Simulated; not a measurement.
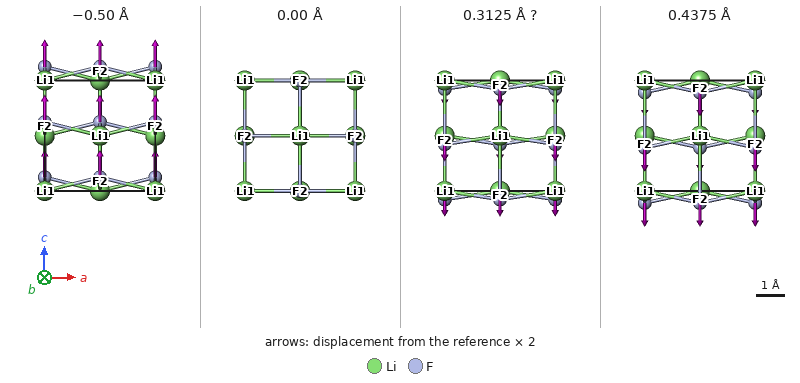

Energy scan for solid LiF (Fm-3m), in which the whole F sublattice is shifted rigidly, towards the nearest copy of atom 1 (Li) at 2.014 Å, all else fixed. The picture is a ball-and-stick view of the conventional cell (4 times the calculation's cell), seen along the b axis. Purple arrows: displacements from the reference. Lengths and directions refer to the drawn axes.

The calculation used DFT r2SCAN, scalar-relativistic, plane waves, PAW. Settings: plane-wave cutoff 500 eV; k-point mesh 10 × 10 × 10; occupations gaussian; smearing width 0.05 eV; no spin polarisation. Energies (free energies at the smearing named) are counted from the cell as listed in its source, which wasn't relaxed.

| displacement (Å) | E − E(ref) (meV/cell) |
| --- | --- |
| −0.5000 | 507 |
| −0.2500 | 68 |
| 0.0000 | 0 |
| 0.0625 | 3 |
| 0.1250 | 14 |
| 0.1875 | 34 |
| 0.3125 | ? |
| 0.3750 | 204 |
| 0.4375 | 327 |

**One row is withheld. What is its energy?**

A straight line between the two neighbours gives 147 meV/cell. A cubic through the four nearest rows (0.1250, 0.1875, 0.3750, 0.4375) gives, with Lagrange weights, (−0.2000)(14) + (0.5000)(34) + (1.0000)(204) + (−0.3000)(327) = 120 meV/cell. The calculation gives 121 meV/cell, so the cubic is 1 meV/cell too low and the straight line 26 meV/cell too high, as the curve bends upwards here.

The whole profile:

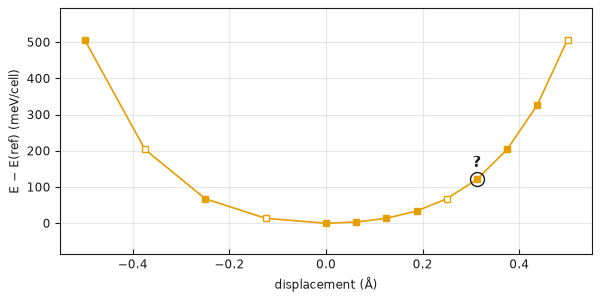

Cost: 9 of the runs behind this (r2SCAN single point; inputs of 2 atoms) needed 1.4 to 4.8 s of wall time each (median 3.4 s), on one thread of Arm Neoverse V2. Launch command: `dft run input.yaml --threads 1 --pin off --max-ram 2560MiB --backend cpu --events-out ev --progress --plain --runs-dir out`. The hosts were shared, and the program was a development build.
